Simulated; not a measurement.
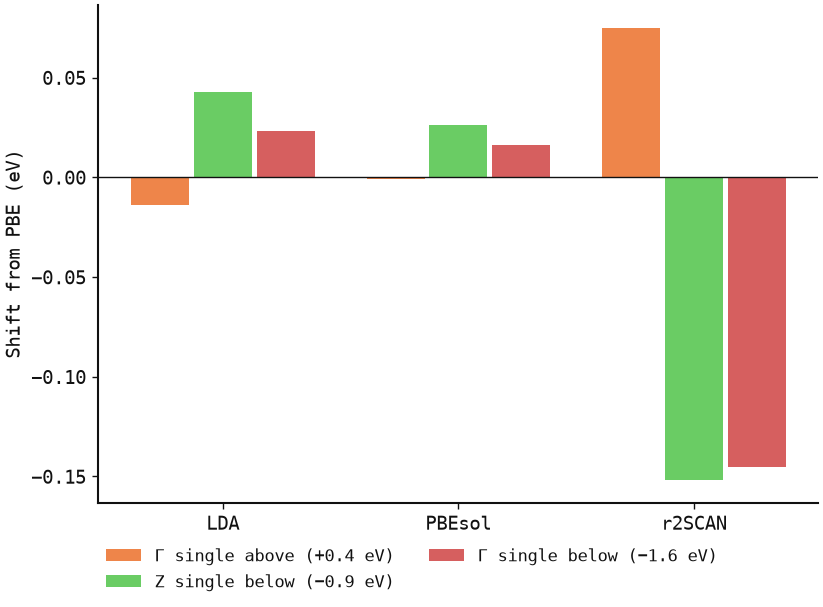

Levels near the Fermi level of TaRu, space group P4/mmm, 2 atoms in the cell (a = 3.053 Å, c = 3.389 Å (tetragonal axes)), a metal, by four methods on one cell, as shifts from PBE. Each level is counted from the Fermi level of its run and named by k point, degeneracy (spin aside) and side; the legend gives its PBE energy.

> Which method departs most from PBE, and how?

r2SCAN: it moves Γ single above by +0.08 eV, Z single below by −0.15 eV and Γ single below by −0.15 eV. At these levels the other methods stay within 0.04 eV of PBE.

```csv
method,Γ single above (eV),Z single below (eV),Γ single below (eV)
LDA,0.40,−0.84,−1.53
PBE,0.41,−0.89,−1.55
PBEsol,0.41,−0.86,−1.54
r2SCAN,0.49,−1.04,−1.70
```

Settings. LDA: all-electron LAPW, 9×9×8 k mesh, Fermi-Dirac smearing of 0.05 eV. PBE: all-electron LAPW, 9×9×8 k mesh, Fermi-Dirac smearing of 0.05 eV. PBEsol: all-electron LAPW, 9×9×8 k mesh, Fermi-Dirac smearing of 0.05 eV. r2SCAN: all-electron LAPW, 9×9×8 k mesh, Fermi-Dirac smearing of 0.05 eV. No run carries moments or holds spin-orbit coupling.

Spin-orbit coupling is left out, which matters for Ta. The Fermi levels are those of this mesh and smearing.

Wall-clock times with 2 atoms in the input: LDA single point, 36 s; r2SCAN single point, 38 s; PBE band structure, 46 s; PBEsol band structure, 54 s. They ran on one thread of AMD EPYC 7R43 (Zen 3) or Arm Neoverse V1. The times give a sense of scale, and aren't a controlled comparison. The hosts were shared, so the times are rough. The program was a development build.
